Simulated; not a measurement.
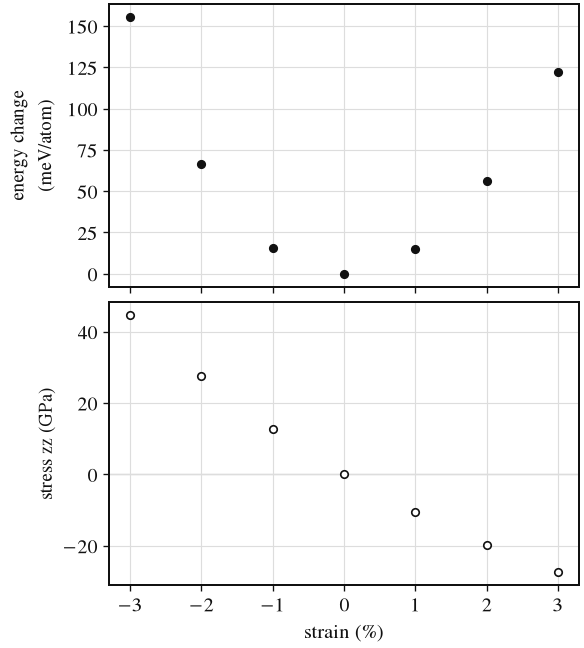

The picture above shows the energy change and stress zz against strain for Ir, space group Fm-3m (No. 225).

The given structure:
```
CELL_PARAMETERS angstrom
1.91507 1.91507 0.00000
-1.91507 1.91507 0.00000
0.00000 0.00000 3.83014
ATOMIC_POSITIONS crystal
Ir 0.00000 0.00000 0.00000
Ir 0.50000 0.50000 0.50000
```

Computed with an electronic-structure code: energy, stress and cell of a relaxed crystal along a series of strains, atoms and what the cell freedom names relaxed within the symmetry; stress is positive in compression; plane waves with PAW datasets, Γ-centred k mesh; energies extrapolated to zero smearing. Level: PBEsol, no spin polarisation.

- wave cutoff: 420 eV
- k mesh: 20×20×14
- occupations: Gaussian
- smearing width: 0.1 eV
- strain kind: isotropic
- cell freedom: cell held, all vectors scaled

Does the undistorted structure sit at the bottom of the curve?

Yes: the energy rises on both sides of the starting structure, which is therefore a minimum along this path.

Read off the course of the stress zz.

It falls from 44.58 GPa at strain −3 % to −27.33 GPa at 3 %, and changes sign near 0 %.

Timing: 7 timed runs behind this (PBEsol single point; inputs of 2 atoms) needed 11 to 18 s of wall time each (median 13 s), on one thread of Arm Neoverse V1 or Arm Neoverse V2. Launch command: `dft run input.yaml --threads 1 --pin off --max-ram 2560MiB --backend cpu --events-out ev --progress --plain --runs-dir out`. The hosts were shared with other jobs. The program was a development build.
